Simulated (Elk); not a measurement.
A structure file:

```cif
data_structure
_symmetry_space_group_name_H-M 'P 1'
_symmetry_Int_Tables_number 1
_cell_length_a 3.5429
_cell_length_b 3.5429
_cell_length_c 3.5429
_cell_angle_alpha 90.000
_cell_angle_beta 90.000
_cell_angle_gamma 90.000
_cell_volume 44.47
loop_
_atom_site_label
_atom_site_type_symbol
_atom_site_fract_x
_atom_site_fract_y
_atom_site_fract_z
_atom_site_occupancy
Co1 Co 0.00000 0.00000 0.00000 1
Co2 Co 0.00000 0.50000 0.50000 1
Co3 Co 0.50000 0.00000 0.50000 1
Co4 Co 0.50000 0.50000 0.00000 1
```

What would you see if this were drawn?

The element is cobalt. The lattice is face-centred cubic and the space group Fm-3m (No. 225). The prototype is face-centred cubic (Cu type). The cell holds four atoms. Each Co atom is coordinated by twelve Co in a cuboctahedral arrangement at 2.51 Å. The bonds build a three-dimensional framework.

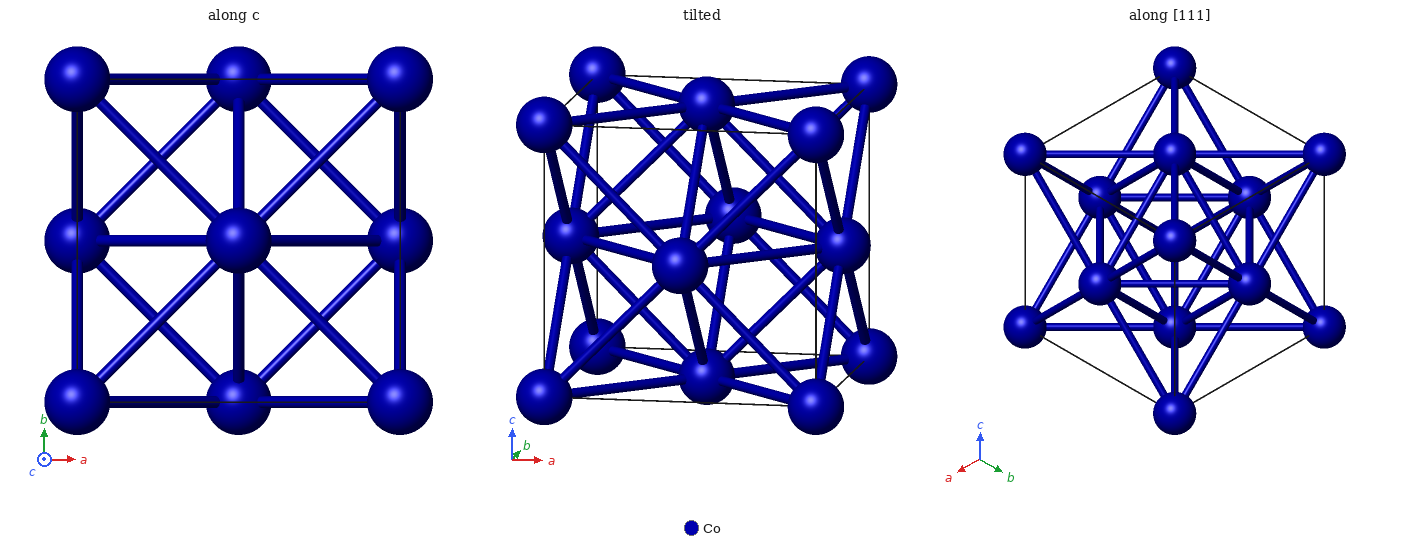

Ball-and-stick drawing of the structure, looking along the c axis, slightly off an axis and along [111]. The conventional unit cell is outlined; an atom on or near a face, edge or corner is repeated at each equivalent position. Colours: cobalt blue.

The structure was taken from a measured structure from the Crystallography Open Database. The cell was then strained or its atoms displaced on purpose. It went into a calculation with Elk.

The Elk run behind this needed 47 s of wall time on one thread (processor not recorded).
